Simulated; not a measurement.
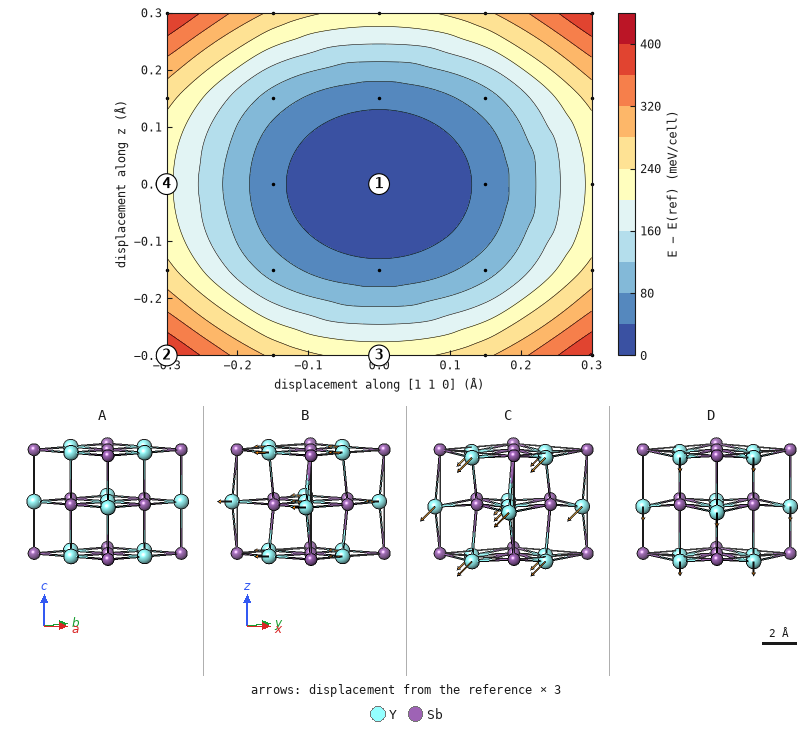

Energy scan for solid YSb (Fm-3m), in which the Y atom (one in each cell of 2 atoms) is moved over the plane of the Cartesian directions [1 1 0] and z, all else fixed. The map is interpolated between the computed points (dots). The frames are shuffled; each belongs to one numbered point. A ball-and-stick model of the conventional cell (4 times the calculation's cell), seen nearly along the normal of the scanned plane. Orange arrows: displacements from the reference. Lengths and directions refer to the drawn axes.

Method: DFT PBEsol, scalar-relativistic, plane waves, PAW. (plane-wave cutoff 420 eV; k-point mesh 14 × 14 × 14; occupations gaussian; smearing width 0.15 eV; no spin polarisation). Energies (free energies at the smearing named) are counted from the cell as listed in its source, which wasn't relaxed.

> Which frame belongs to which numbered point?

Point 1 is frame A, at (0.00, 0.00) and 0 meV/cell; 2 is frame C, at (−0.30, −0.30) and 404 meV/cell; 3 is frame D, at (0.00, −0.30) and 229 meV/cell; 4 is frame B, at (−0.30, 0.00) and 209 meV/cell. In pairs of (displacement along [1 1 0] (Å); displacement along z (Å)): the lowest computed point lies at (0.00, 0.00) (0 meV/cell), the highest at (−0.30, −0.30), (0.30, 0.30), (0.30, −0.30), (−0.30, 0.30) (404 meV/cell).  Over the ranges scanned the energy rises by about as much along both axes.

Time and hardware: 9 of the runs behind this (PBEsol single point; inputs of 2 atoms) needed 5.6 to 81 s of wall time each (median 37 s), on one thread of Arm Neoverse V1. Launch command: `dft run input.yaml --threads 1 --pin off --max-ram 2560MiB --backend cpu --events-out ev --progress --plain --runs-dir out`. The hosts were shared, and the program was a development build.
